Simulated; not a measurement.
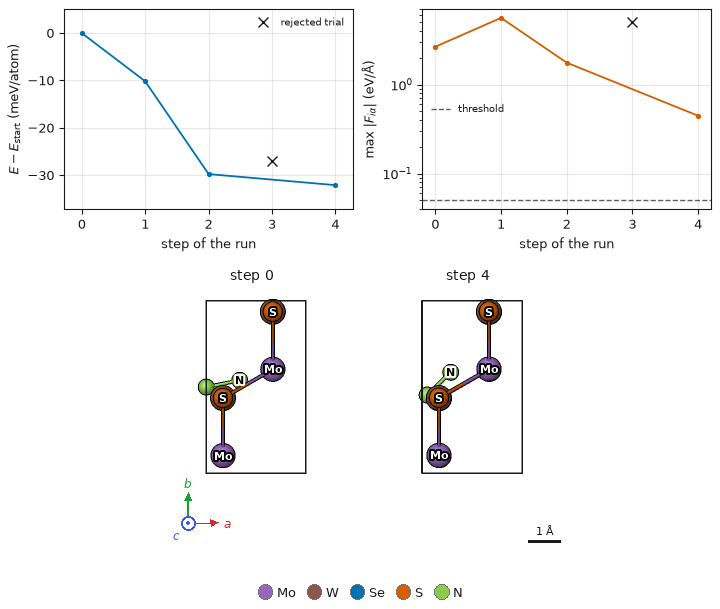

First and last geometry of a relaxation of crystalline Mo2W2Se4S4N (set up in P1) (coarse preliminary run), with the history of the run. A ball-and-stick model of the cell of the calculation, reduced to other axes (origin shifted), seen along the c axis. Lengths and directions refer to the drawn axes.

Case: one N2 put into the largest void of 2 host cells, relaxed.

Theory: DFT PBE+D3(BJ), scalar-relativistic, plane waves, PAW.

Input file:
```yaml
crystal:
  lattice:
    - [6.4296453364, 0.0, 0.0]
    - [-1.6074113341, 2.7841180993, 0.0]
    - [0.0, 0.0, 33.3788087133]
  atoms:
    - { symbol: Mo, position: [0.1666666667, 0.6666666667, 0.0961003499] }
    - { symbol: Mo, position: [0.6666666667, 0.6666666667, 0.0961003499] }
    - { symbol: Mo, position: [0.1666666667, 0.6666666667, 0.4690255463] }
    - { symbol: Mo, position: [0.6666666667, 0.6666666667, 0.4690255463] }
    - { symbol: W, position: [0.3333333333, 0.3333333333, 0.2824663665] }
    - { symbol: W, position: [0.8333333333, 0.3333333333, 0.2824663665] }
    - { symbol: W, position: [0.3333333333, 0.3333333333, 0.6553225824] }
    - { symbol: W, position: [0.8333333333, 0.3333333333, 0.6553225824] }
    - { symbol: Se, position: [0.1666666667, 0.6666666667, 0.3336830383] }
    - { symbol: Se, position: [0.6666666667, 0.6666666667, 0.3336830383] }
    - { symbol: Se, position: [0.1666666667, 0.6666666667, 0.7065792925] }
    - { symbol: Se, position: [0.6666666667, 0.6666666667, 0.7065792925] }
    - { symbol: Se, position: [0.1666666667, 0.6666666667, 0.2312523433] }
    - { symbol: Se, position: [0.6666666667, 0.6666666667, 0.2312523433] }
    - { symbol: Se, position: [0.1666666667, 0.6666666667, 0.6040867947] }
    - { symbol: Se, position: [0.6666666667, 0.6666666667, 0.6040867947] }
    - { symbol: S, position: [0.3333333333, 0.3333333333, 0.0497701691] }
    - { symbol: S, position: [0.8333333333, 0.3333333333, 0.0497701691] }
    - { symbol: S, position: [0.3333333333, 0.3333333333, 0.4227442133] }
    - { symbol: S, position: [0.8333333333, 0.3333333333, 0.4227442133] }
    - { symbol: S, position: [0.3333333333, 0.3333333333, 0.1424075818] }
    - { symbol: S, position: [0.8333333333, 0.3333333333, 0.1424075818] }
    - { symbol: S, position: [0.3333333333, 0.3333333333, 0.515308722] }
    - { symbol: S, position: [0.8333333333, 0.3333333333, 0.515308722] }
    - { symbol: "N", position: [0.269642713, 0.4378878165, 0.875417325] }
    - { symbol: "N", position: [0.230357287, 0.0621121835, 0.87896864] }
basis:
  ecutwfc: 420
kpoints:
  mp_grid: { grid: [8, 8, 1] }
hamiltonian:
  xc: pbe
  dispersion: d3bj
scf:
  occupations: { method: gaussian, width: 0.1 }
output:
  forces: true
  stress: true
  eigenvalues: true
relax:
  adjacent_minimum: "off"
  f_tol: 0.05
  max_steps: 60
  cell: { stress_tol: 0.5 }
```

Launched with:
```bash
dft run input.yaml --threads 4 --pin off --max-ram 9216MiB --backend cpu --events-out ev --progress --plain --runs-dir out
```

Question: What do the curves and the structures tell?

Answer: The run was cut off at its time limit before the relaxation converged, so the last structure is only a point on the way. Over 3 accepted moves (4 points after the start) the energy falls by 32.1 meV per atom. Largest force component: 2.7 eV/Å at the start, 0.45 eV/Å at the end. The pressure goes from 0.54 to −0.08 GPa. The line search rejected the trial step at point 3 of the run, counted from 0. The atom that moves furthest relative to the cell is N25 (0.33 Å in a general direction near [1 −1 0]). Largest moves by element: N 0.33 Å, Se 0.05 Å, S 0.04 Å, W 0.04 Å, Mo 0.03 Å. Cell: a 3.215 → 3.226 Å (+0.3 %), b 5.568 → 5.563 Å (−0.1 %), c 33.379 → 33.198 Å (−0.5 %). Volume −0.3 %. Near-neighbour distances that change, for instance: W5–W5 3.215 → 3.226 Å, N25–N26 1.110 → 1.104 Å. The space group stays P1 (No. 1). Cost: 7.8 min on 4 threads of Intel(R) Xeon(R) 6975P-C (Granite Rapids), with other jobs on the host, peak memory 4.2 GiB.
